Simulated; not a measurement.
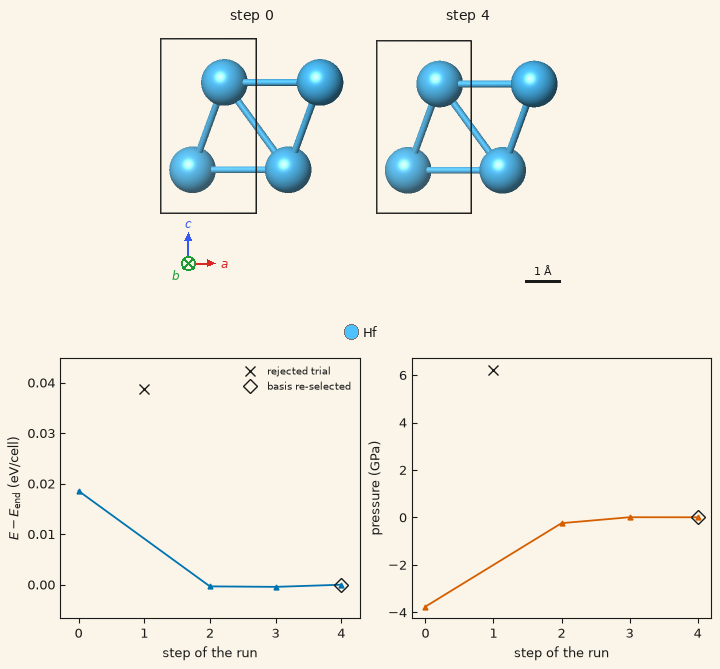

First and last geometry of a relaxation of a crystal of Hf (set up in P6_3/mmc), with the history of the run. A ball-and-stick model of the cell of the calculation, repeated 2 × 1 × 1 with one cell outlined, seen along the b axis.

Method: DFT PBEsol, scalar-relativistic, plane waves, PAW. (plane-wave cutoff 420 eV; k-point mesh 15 × 15 × 8; occupations gaussian; smearing width 0.1 eV; no spin polarisation; cell and atoms relaxed; force threshold 0.005 eV/Å; at most 80 steps)

Read the history and describe the run.

Answer. It converged. After 2 accepted moves (4 points after the start) the energy has fallen by 18.6 meV per cell of the calculation. All forces vanish by symmetry, so only the cell relaxes. The pressure goes from −3.76 to 0.01 GPa. The line search rejected the trial step at point 1 of the run, counted from 0. The SCF was repeated once at an unchanged geometry on a basis and grid sized afresh for the cell, which shifted the energy by 0.4 meV per cell of the calculation at most. The atoms keep their places relative to the cell (all moves are under 0.005 Å). The volume changes by −3.5 %, with a = b 3.197 → 3.160 Å (−1.1 %), c 5.058 → 4.996 Å (−1.2 %). Some distances before and after: Hf–Hf 3.131 → 3.093 Å, Hf–Hf 3.197 → 3.160 Å. The space group stays P6_3/mmc (No. 194).

| step | E − E(0), meV/atom | pressure, GPa | volume, Å³/atom | note |
| --- | --- | --- | --- | --- |
| 0 | 0.00 | -3.76 | 22.380 |  |
| 1 | 10.06 | 6.23 | 20.548 | rejected |
| 2 | -9.45 | -0.24 | 21.654 |  |
| 3 | -9.50 | 0.01 | 21.607 |  |
| 4 | -9.29 | 0.01 | 21.607 | same geometry, new basis |

A run of the PBEsol cell relaxation behind this (2 atoms in its input) took 33 s of wall time on one thread of Intel Xeon 6975P-C (Granite Rapids), with a peak memory of 0.52 GiB. Command: `dft run input.yaml --threads 1 --pin off --max-ram 4096MiB --backend cpu --events-out ev --progress --plain --runs-dir out`. The host was shared, and the program was a development build.
